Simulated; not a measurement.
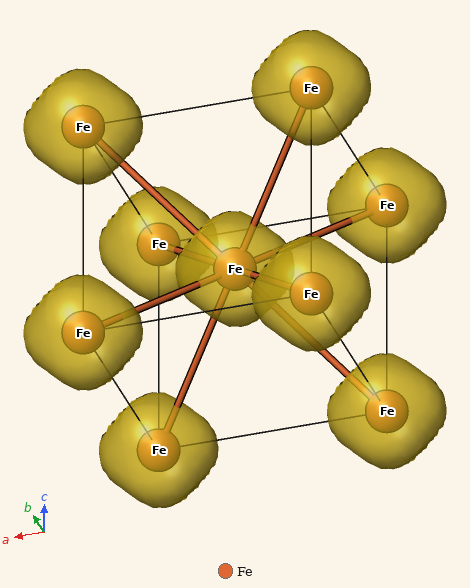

Figure. Fe. Isosurface of the spin density (up minus down) at +0.5 e/Å³ (yellow), seen at an oblique angle. Sticks mark near contacts.

Space group Im-3m; a structure from a database of computed crystals, not necessarily the ambient phase; spin-polarised.

All numbers below come from Kohn-Sham DFT of a periodic cell, PBEsol with D4, built-in PAW.

```cif
data_structure
_symmetry_space_group_name_H-M 'P 1'
_symmetry_Int_Tables_number 1
_cell_length_a 2.7730
_cell_length_b 2.7722
_cell_length_c 2.7722
_cell_angle_alpha 89.994
_cell_angle_beta 90.000
_cell_angle_gamma 90.000
_cell_volume 21.31
loop_
_atom_site_label
_atom_site_type_symbol
_atom_site_fract_x
_atom_site_fract_y
_atom_site_fract_z
_atom_site_occupancy
Fe1 Fe 0.00000 0.00000 0.00000 1
Fe2 Fe 0.50000 0.50000 0.50000 1
```

Describe the spin distribution.

Answer. The spin density sits on Fe: +2.1 μB (×2) in one cell of 2 atoms: parallel moments, as they must be, since the calculation's own cell holds one magnetic site. The cell of the calculation (1 atoms) carries 2.0 μB of net spin moment.

Run time: the PBEsol+D4 cell relaxation behind this took 42 s of wall time on 2 threads of Arm Neoverse V1, with a peak memory of 0.39 GiB. Launch command: `dft run input.yaml --threads 2 --pin off --max-ram 5632MiB --backend cpu --events-out ev --progress --plain --runs-dir out`. The host was shared, so the time is rough. The program was a development build.
